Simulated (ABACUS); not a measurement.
# TaS2 (R3m) in ABACUS: further runs

One crystal, TaS2, is run at these levels: PBE; tasks: equation of state.

All numbers are computed with ABACUS 3.10.1; they aren't measurements. Logs are shortened: lines on timing, memory, paths and dates and some standing lists are left out, and cuts for length are marked.

## (1) The structure

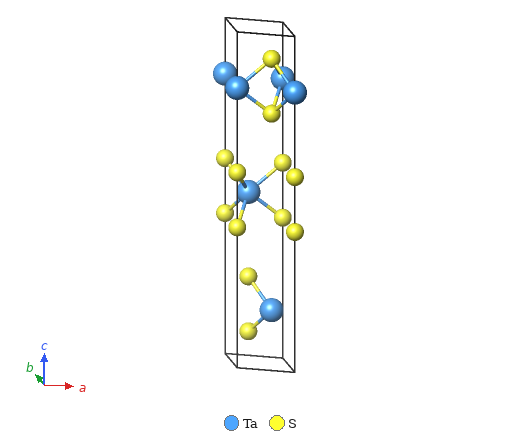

The structure, seen slightly off an axis (tantalum blue, sulfur yellow).

Measurements of this composition are mostly on another form, of space group No. 194.

## (2) Equation of state, PBE, 19.13 Å³/atom (volume scaled by 0.94)

INPUT

```
INPUT_PARAMETERS
suffix              TaS2
calculation         scf
basis_type          lcao
pseudo_dir          ./
orbital_dir         ./
symmetry            1
dft_functional      pbe
ecutwfc             100
pseudo_rcut         10
nspin               1
nbands              17
ks_solver           genelpa
smearing_method     fd
smearing_sigma      0.00367493
scf_thr             1e-07
scf_nmax            100
mixing_type         broyden
mixing_beta         0.7
cal_force           1
cal_stress          1
out_mul             1
```

STRU

```
ATOMIC_SPECIES
Ta 180.9479 Ta.upf
S 32.0600 S.upf

NUMERICAL_ORBITAL
Ta_confined-atom_7au_2s1p1d.orb
S_confined-atom_7au_1s1p.orb

LATTICE_CONSTANT
1.8897261246

LATTICE_VECTORS
1.6347460483 0.9438210711 6.1992260361
-1.6347460483 0.9438210711 6.1992260361
0.0000000000 -1.8876421421 6.1992260361

ATOMIC_POSITIONS
Direct

Ta
0.0
1
0.1667489900 0.1667489900 0.1667489900 1 1 1

S
0.0
2
0.4184459300 0.4184459300 0.4184459300 1 1 1
0.5818050800 0.5818050800 0.5818050800 1 1 1
```

KPT

```
K_POINTS
0
Gamma
9 9 9 0 0 0
```

Potentials or basis: PseudoDojo NC SR 0.4.1 PBE standard, SZ LCAO (the cutoffs set its grid).

Command:

```sh
$ OMP_NUM_THREADS=1 mpirun -np 4 abacus > log
```

running log:

```text
ABACUS v3.10.1

               Atomic-orbital Based Ab-initio Computation at UStc

 ------------------------------------------------------------------------------------

 READING GENERAL INFORMATION
                           global_out_dir = OUT.TaS2/
                           global_in_card = INPUT
                               pseudo_dir = ./
                              orbital_dir = ./
                                    DSIZE = 4
                                    GSIZE = 1

 READING UNITCELL INFORMATION
                                    ntype = 2
                  lattice constant (Bohr) = 1.88973
              lattice constant (Angstrom) = 1

 READING ATOM TYPE 1
                               atom label = Ta
                      L=0, number of zeta = 2
                      L=1, number of zeta = 1
                      L=2, number of zeta = 1
             number of atom for this type = 1

 READING ATOM TYPE 2
                               atom label = S
                      L=0, number of zeta = 1
                      L=1, number of zeta = 1
             number of atom for this type = 2

                        TOTAL ATOM NUMBER = 3
DIRECT COORDINATES
    atom                   x                   y                   z     mag                  vx                  vy                  vz
taud_Ta1            0.1667489900        0.1667489900        0.1667489900  0.0000        0.0000000000        0.0000000000        0.0000000000
taud_S1            0.4184459300        0.4184459300        0.4184459300  0.0000        0.0000000000        0.0000000000        0.0000000000
taud_S2            0.5818050800        0.5818050800        0.5818050800  0.0000        0.0000000000        0.0000000000        0.0000000000

                          Volume (Bohr^3) = 387.28
                             Volume (A^3) = 57.3889

 Lattice vectors: (Cartesian coordinate: in unit of a_0)
             +1.63475           +0.943821            +6.19923
             -1.63475           +0.943821            +6.19923
                   +0            -1.88764            +6.19923
 Reciprocal vectors: (Cartesian coordinate: in unit of 2 pi/a_0)
            +0.305858           +0.176587          +0.0537702
            -0.305858           +0.176587          +0.0537702
                   +0           -0.353174          +0.0537702
 The esolver type has been set to : ksdft_lcao

                PAO radial cut off (Bohr) = 10

 Read in pseudopotential file is Ta.upf
                     pseudopotential type = NC
          exchange-correlation functional = PBE
                 nonlocal core correction = 1
                        valence electrons = 13
                                     lmax = 3
                           number of zeta = 4
                     number of projectors = 8
                           L of projector = 0
                           L of projector = 0
                           L of projector = 1
                           L of projector = 1
                           L of projector = 2
                           L of projector = 2
                           L of projector = 3
                           L of projector = 3
                PAO radial cut off (Bohr) = 10

 Read in pseudopotential file is S.upf
                     pseudopotential type = NC
          exchange-correlation functional = PBE
                 nonlocal core correction = 1
                        valence electrons = 6
                                     lmax = 2
                           number of zeta = 2
                     number of projectors = 6
                           L of projector = 0
                           L of projector = 0
                           L of projector = 1
                           L of projector = 1
                           L of projector = 2
                           L of projector = 2
     initial pseudo atomic orbital number = 18

 SETUP THE ELECTRONS NUMBER
            electron number of element Ta = 13
      total electron number of element Ta = 13
             electron number of element S = 6
       total electron number of element S = 12
            AUTOSET number of electrons:  = 25
                           occupied bands = 13
                                   NLOCAL = 18
                                   NBANDS = 17
                                   NBANDS = 17
                                   NLOCAL = 18

%%%%%%%%%%%%%%%%%%%%%%%%%%%%%%%%%%%%%%%%%%%%%%%%%%%%%%%%%%%%%%%%%%%%%%%%%%%%%%%%%%%%%%%%%%%%%%%%%%%%%%%%%%
 Warning: the number of valence electrons in pseudopotential > 5 for Ta: [Xe] 4f14 5d3 6s2
[... 85 lines left out ...]
                       right hand lattice = 1
(for reciprocal lattice: )
                             BRAVAIS TYPE = 7
                     BRAVAIS LATTICE NAME = 07. Rhombohedral (Trigonal) cell
                                    ibrav = 7
                       right hand lattice = 1
(for k-lattice: )
[... 18 lines left out ...]

                               nkstot now = 85
[... K-POINTS DIRECT COORDINATES: 85 rows ...]

           k-point number in this process = 85
       minimum distributed K point number = 85
[... stars of the k points ...]

[... K-POINTS CARTESIAN COORDINATES: 85 rows ...]

[... K-POINTS DIRECT COORDINATES: 85 rows ...]

 SETUP PLANE WAVES FOR WAVE FUNCTIONS
     energy cutoff for wavefunc (unit:Ry) = 100
              fft grid for wave functions = [ 80, 80, 80 ]
                    number of plane waves = 8819
                         number of sticks = 711

 PARALLEL PW FOR WAVE FUNCTIONS
     PROC   COLUMNS(POT)             PW
        1            178           2205
        2            178           2205
        3            178           2205
        4            177           2204
 --------------- sum -------------------
        4            711           8819

 SET NONLOCAL PSEUDOPOTENTIAL PROJECTORS
 SET NONLOCAL PSEUDOPOTENTIAL PROJECTORS
 max number of nonlocal projetors among all species is 8

 -------------------------------------------
 SELF-CONSISTENT
 -------------------------------------------

 SETUP SEARCHING RADIUS FOR PROGRAM TO SEARCH ADJACENT ATOMS
                  longest orb rcut (Bohr) = 7
   longest nonlocal projector rcut (Bohr) = 2.3
                     search radius (Bohr) = 18.6
              searching radius is (Bohr)) = 18.6
         searching radius unit is (Bohr)) = 1.89
                         PeriodicBoundary = 1
                        Radius(unit:lat0) = 9.84
                                   glayer = [ 5, 5, 5 ]
                             glayer_minus = [ 4, 4, 4 ]

Find the coordinate range of the input atom(unit:lat0).
                                  min_tau = [ -13.1, -15.1, -71.3 ]
                                  max_tau = [ 13.1, 15.1, 85.2 ]
                                BoxNumber = [ 9, 9, 9 ]

 SETUP EXTENDED REAL SPACE GRID FOR GRID INTEGRATION
                          real space grid = [ 80, 80, 80 ]
                 big cell numbers in grid = [ 20, 20, 20 ]
             meshcell numbers in big cell = [ 4, 4, 4 ]
                        extended fft grid = [ 27, 27, 27 ]
                dimension of extened grid = [ 75, 75, 75 ]
                            UnitCellTotal = 125
              Atom number in sub-FFT-grid = 3
    Local orbitals number in sub-FFT-grid = 18
                                ParaV.nnr = 2587
                                 init_chg = atomic

 LCAO ALGORITHM --------------- ION=   1  ELEC=   1--------------------------------

 Density error is 0.0702989027736
----------------------------------------------------------
     Energy           Rydberg                 eV
----------------------------------------------------------
 E_KohnSham     -174.1939909747      -2370.0308346169
 E_Harris       -177.9672953683      -2421.3692746578
 E_Fermi        0.7533557410         10.2499306982
----------------------------------------------------------
[... 102 lines left out ...]
 Density error is 2.88648933186e-08
----------------------------------------------------------
     Energy           Rydberg                 eV
----------------------------------------------------------
 E_KohnSham     -174.2745150271      -2371.1264205548
 E_KS(sigma->0) -174.2739767689      -2371.1190971762
 E_Harris       -174.2745137030      -2371.1264025393
 E_band         -14.1180699748       -192.0861964197
 E_one_elec     -70.6285550476       -960.9507901539
 E_Hartree      44.7313773629        608.6016115240
 E_xc           -42.6393066699       -580.1375294806
 E_Ewald        -105.7369541561      -1438.6250656872
 E_entropy(-TS) -0.0010765164        -0.0146467572
 E_descf        0.0000000000         0.0000000000
 E_exx          0.0000000000         0.0000000000
 E_Fermi        0.7160746114         9.7426949084
----------------------------------------------------------

 charge density convergence is achieved
 final etot is -2371.1264206 eV
 EFERMI = 9.7426949084 eV

 STATE ENERGY(eV) AND OCCUPATIONS    NSPIN == 1
 1/85 kpoint (Cartesian) = 0.0000 0.0000 0.0000 (1622 pws)
       1       -58.0512     0.00274348
       2       -24.8098     0.00274348
       3       -24.6561     0.00274348
       4       -24.6561     0.00274348
       5       -5.47692     0.00274348
       6       -3.01554     0.00274348
[... 9 lines left out ...]
      16        13.5556    2.08910e-36
[... 82 lines left out ...]
       4       -24.6676      0.0164609
       5       -5.27859      0.0164609
       6       -3.02228      0.0164609
[... 9 lines left out ...]
      16        13.6698    1.27569e-36
      17        13.9361    6.20628e-39

[... levels at 79 further k points ...]

 correction force for each atom along direction 1 is 0.0368400
 correction force for each atom along direction 2 is -0.000330989
 correction force for each atom along direction 3 is -4.86279e-07
------------------------------------------------------------------------------------------
 TOTAL-FORCE (eV/Angstrom)
------------------------------------------------------------------------------------------
                       Ta1         0.0000000000         0.0000000000        -0.0186071382
                        S1         0.0000000000         0.0000000000        -2.9731629513
                        S2         0.0000000000         0.0000000000         2.9917700895
------------------------------------------------------------------------------------------

----------------------------------------------------------------
 TOTAL-STRESS (KBAR)
----------------------------------------------------------------
       206.2157201417         0.0000000000        -0.0000000000
        -0.0000000000       206.2157201313        -0.0000000011
         0.0000000000        -0.0000000011       247.1467958432
----------------------------------------------------------------
 TOTAL-PRESSURE: 219.859412 KBAR

 --------------------------------------------
 !FINAL_ETOT_IS -2371.1264205548359314 eV
 --------------------------------------------
```

Wall time 7.7 s (4 MPI ranks of Intel Xeon at 2.80GHz (Skylake/Cascade Lake), shared host); peak memory 0.48 GiB.

The run converged, but some of its settings lie outside the range that counts as converged, so its numbers aren't taken as properties of the crystal.

What came out:

```yaml
Free_energy: -2371.1264 eV
Pressure: 22.0 GPa
Largest_force: 2.992 eV/Å
Band_gap_on_the_k_mesh: none (metal or under the smearing width)
Mulliken_charges: Ta +0.46; S -0.23 e
```

Caveat: the atomic orbitals were generated for these runs and aren't a published set; Mulliken charges move with the basis; the basis of atomic orbitals isn't converged, which shifts pressures, moduli and gaps; an odd number of electrons without spin polarisation forces a metal; a magnetic or distorted state may lie lower.

[end of part 1 of 2]
